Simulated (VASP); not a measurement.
# A series of single points on KTaO3

System: KTaO3 (5 atoms in the cell).
Method: Kohn-Sham DFT of a periodic cell, PBEsol, VASP PAW PBE potentials, recommended, no spin polarisation (VASP 6.6.1).

The 7 runs differ only in the geometry, by an even scaling of the cell at fixed fractional positions. The structure derives from an entry of the Crystallography Open Database.

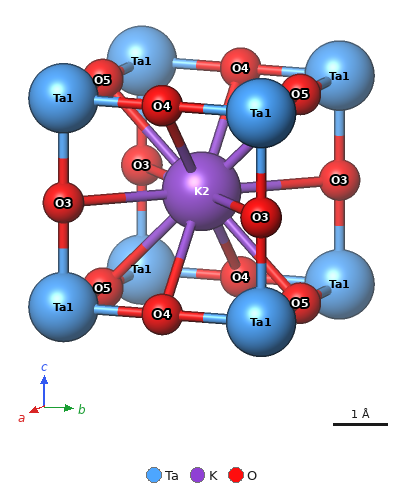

Figure 1. The structure of run 4 (ball-and-stick view of the cell of the calculation, seen slightly off an axis; atoms are numbered from 1 in the order of the input).

### INCAR of run 4
```
PREC = Accurate ; ENCUT = 520
EDIFF = 1E-7 ; ISMEAR = -1
SIGMA = 0.05 ; LREAL = False
LASPH = True ; NELM = 60
ALGO = Normal ; ISIF = 2
LWAVE = False ; LCHARG = True
GGA = PS ; LVHAR = True
NBANDS = 27 ; KPAR = 2
```

### KPOINTS of run 4
```
Automatic mesh
0
Gamma
  7 7 7
```

### POSCAR of run 4
```
KTaO3
1.0
    3.9883000000      0.0000000000      0.0000000000
    0.0000000000      3.9883000000      0.0000000000
    0.0000000000      0.0000000000      3.9883000000
Ta K O
1 1 3
Direct
    0.0000000000      0.0000000000      0.0000000000
    0.5000000000      0.5000000000      0.5000000000
    0.0000000000      0.0000000000      0.5000000000
    0.0000000000      0.5000000000      0.0000000000
    0.5000000000      0.0000000000      0.0000000000
```

Command:
```bash
cat potpaw_PBE.64/Ta_pv/POTCAR potpaw_PBE.64/K_sv/POTCAR potpaw_PBE.64/O/POTCAR > POTCAR
mpirun -np 2 vasp_std > vasp.out
```

Run 5 has the same physical settings and fractional positions; its lattice vectors (Å) are:
```
   4.014713    0.000000    0.000000
   0.000000    4.014713    0.000000
   0.000000    0.000000    4.014713
```

### Results, with one run withheld

```csv
run,volume per atom (Å³),"free energy per atom, from the lowest run given (meV)",pressure (GPa),gap on the mesh (eV)
1,11.927,35.05,14.85,2.27
2,12.180,15.52,9.45,2.23
3,12.434,4.15,4.62,2.19
4,12.688,0.00,0.28,2.14
5,12.942,?,?,?
6,13.196,10.57,−7.08,2.06
7,13.449,24.00,−10.19,2.02
```

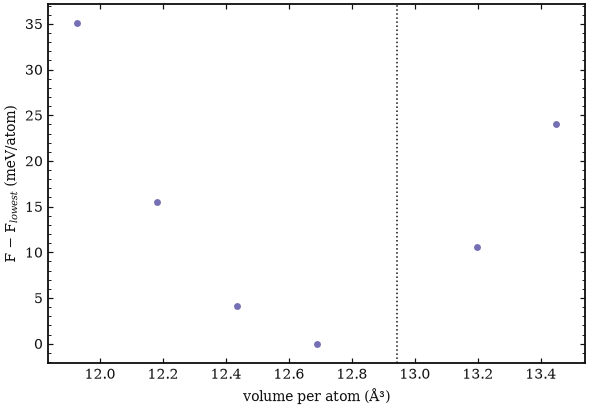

Figure 2. Free energy per atom of the runs given; the dotted line marks run 5.

Estimate the energy of run 5 from the others.

A cubic polynomial in V^(−2/3) (the Birch–Murnaghan form), fitted to the 6 runs given, misses them by at most 0.04 meV per atom. With x = V^(−2/3) − 0.18442 Å⁻², it reads F = 0.36165 + 951.96 x + 5.4069e+05 x² + 7.8241e+05 x³ (meV per atom). At run 5 it gives 2.37 meV per atom, and the run itself gives 2.36. The slope of the fit gives a pressure −dF/dV of −3.41 GPa there, and the run prints −3.61 GPa. The two needn't agree exactly: the fit is approximate, and the printed stress carries an error of its own. The fit has its minimum at 12.718 Å³ per atom, where V d²F/dV² gives 203 GPa: the bulk modulus at this level, since symmetry fixes the shape and the positions. The gap on the mesh goes, without turning, from 2.27 eV in run 1 to 2.02 eV in run 7; run 5 has 2.10 eV. These are gaps of this functional on this mesh, which can miss the band edges; they aren't the measured gap.

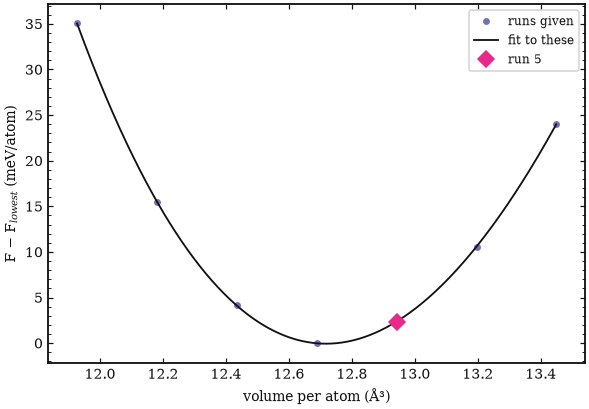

Figure 3. The fit and the withheld run.

### OSZICAR and lines of OUTCAR (run 5)
```
N       E                     dE             d eps       ncg     rms          rms(c)
DAV:   1     0.319016024645E+03    0.31902E+03   -0.20718E+04  1080   0.141E+03
DAV:   2    -0.313816247742E+02   -0.35040E+03   -0.34091E+03  1282   0.405E+02
DAV:   3    -0.501569084443E+02   -0.18775E+02   -0.18686E+02  1487   0.899E+01
DAV:   4    -0.507915112691E+02   -0.63460E+00   -0.63360E+00  1770   0.105E+01
DAV:   5    -0.507945526388E+02   -0.30414E-02   -0.30410E-02  1425   0.797E-01    0.326E+01
DAV:   6    -0.432265109971E+02    0.75680E+01   -0.31585E+01  1281   0.374E+01    0.128E+01
DAV:   7    -0.429987627700E+02    0.22775E+00   -0.18084E+00  1408   0.843E+00    0.901E+00
DAV:   8    -0.429320312930E+02    0.66731E-01   -0.42616E-01  1274   0.533E+00    0.282E+00
DAV:   9    -0.429114347880E+02    0.20597E-01   -0.35573E-02  1309   0.150E+00    0.470E-01
DAV:  10    -0.429092505244E+02    0.21843E-02   -0.16262E-02  1423   0.815E-01    0.993E-02
DAV:  11    -0.429091576200E+02    0.92904E-04   -0.13755E-03  1443   0.227E-01    0.316E-02
DAV:  12    -0.429091710473E+02   -0.13427E-04   -0.46801E-05  1400   0.576E-02    0.109E-02
DAV:  13    -0.429091752139E+02   -0.41666E-05   -0.88166E-06  1502   0.210E-02    0.503E-03
DAV:  14    -0.429091752325E+02   -0.18601E-07   -0.92903E-07  1527   0.559E-03
   1 F= -.42909175E+02 E0= -.42909175E+02  d E =-.193713E-09
[... from OUTCAR:]
  free energy    TOTEN  =       -42.90917523 eV
  energy without entropy =      -42.90917523  energy(sigma->0) =      -42.90917523
 E-fermi :   2.5409     XC(G=0): -11.0351     alpha+bet :-11.0591
  free  energy   TOTEN  =       -42.9091752325 eV
  energy  without entropy=      -42.9091752323  energy(sigma->0) =      -42.90917523
```

Notes: Spin–orbit coupling is left out, which matters for Ta.

Wall time of the runs with 5 atoms in the input: PBEsol equation of state (6 runs), 25 to 28 s each; PBEsol single point, 27 s. They ran on 2 MPI ranks of AMD EPYC 7R43 (Zen 3). This isn't a like-for-like benchmark. The hosts were shared with other jobs.
